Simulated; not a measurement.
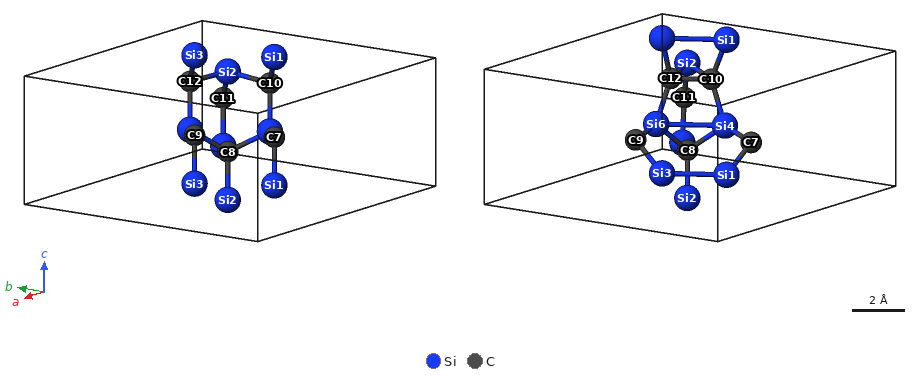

Two geometries of a wire of composition SiC, drawn at one scale. One is the start of a relaxation, the other its converged end. A ball-and-stick model of the cell of the calculation, with the vacuum cut short, seen from a free direction.

All numbers below come from an electronic-structure code, DFT PBE, scalar-relativistic, plane waves, PAW. (plane-wave cutoff 420 eV; k-point mesh 1 × 1 × 7; occupations gaussian; smearing width 0.05 eV; collinear spin; cell relaxed at fixed a, b, alpha, beta, gamma; force threshold 0.02 eV/Å; at most 45 steps)

> Which geometry has the lower energy?

The right one is the relaxed one. Case: wire along [0 0 1], 12 atoms a period. Over 15 accepted moves (19 points after the start) the energy falls by 3.840 eV per cell of the calculation. Largest force component: 2 eV/Å at the start, 0.018 eV/Å at the end. The line search rejected the trial steps at points 10, 13 of the run, counted from 0. The SCF was repeated twice at an unchanged geometry on a basis and grid sized afresh for the cell, which shifted the energy by 17.6 meV per cell of the calculation at most. The largest moves relative to the centre of the atoms, 0.88 Å, are those of C atoms. By element the largest moves are C 0.88 Å, Si 0.53 Å. Along the periodic axis the drawn cell goes c 5.074 → 5.344 Å (+5.3 %). Near-neighbour distances that change, for instance: C–C 3.092 → 1.582 Å, Si–Si 3.092 → 2.497 Å, Si–Si 3.092 → 2.662 Å, Si–Si 3.102 → 2.735 Å. New near contacts form, among them: Si–Si (3.09 → 2.50 Å). Bond angles that change, for instance: Si–C–Si 109.4° → 138.4°, Si–C–Si 109.5° → 87.9°, Si–C–Si 109.4° → 130.5°. The run took 3.1 min on 4 threads of Intel(R) Xeon(R) 6975P-C (Granite Rapids), with other jobs on the host, peak memory 1.4 GiB.

Limits of the set-up: the k-point mesh may be coarse for a cell with partly filled bands.
